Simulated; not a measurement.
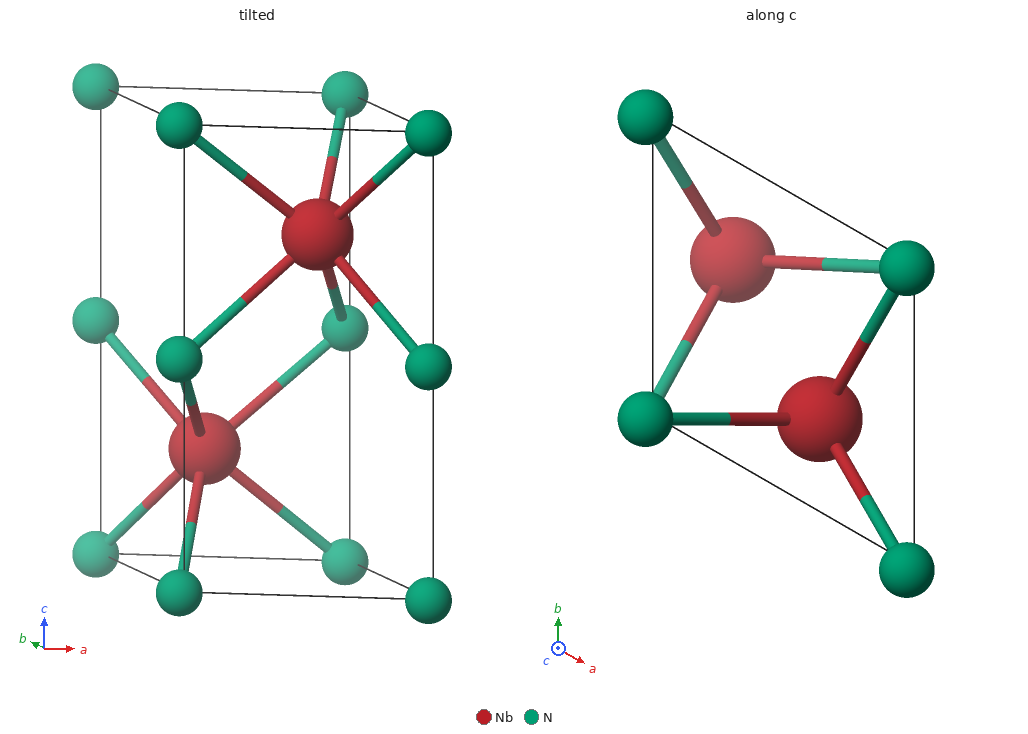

The crystal in a ball-and-stick representation, seen slightly off an axis and along the c axis. The lines enclose the unit cell; boundary atoms appear with their images.

Size of the cell: a = 2.967 Å, b = 2.967 Å, c = 5.538 Å, α = 90.00°, β = 90.00°, γ = 120.00°.

Bond cut-offs: N–Nb up to 2.73 Å, Nb–Nb up to 3.02 Å (cut-off distances).

Find the formula by counting the atoms in the cell.

Answer. NbN. The cell holds 2 Nb, 2 N, counting shared atoms by their share.

If the small displacements are ignored, what structure is it?

Answer. It is a distorted form of a primitive hexagonal structure, space group P6_3/mmc (No. 194) within 0.25 Å: anti-NiAs type.

Starting structure: a structure as deposited in the Crystallography Open Database. The cell was then strained or its atoms displaced on purpose. It was set up as input for a calculation with the program.

The PBE single point behind this (4 atoms in its input) was stopped at its time limit after 2.3 min of wall time on one thread (processor not recorded). The program was a development build.
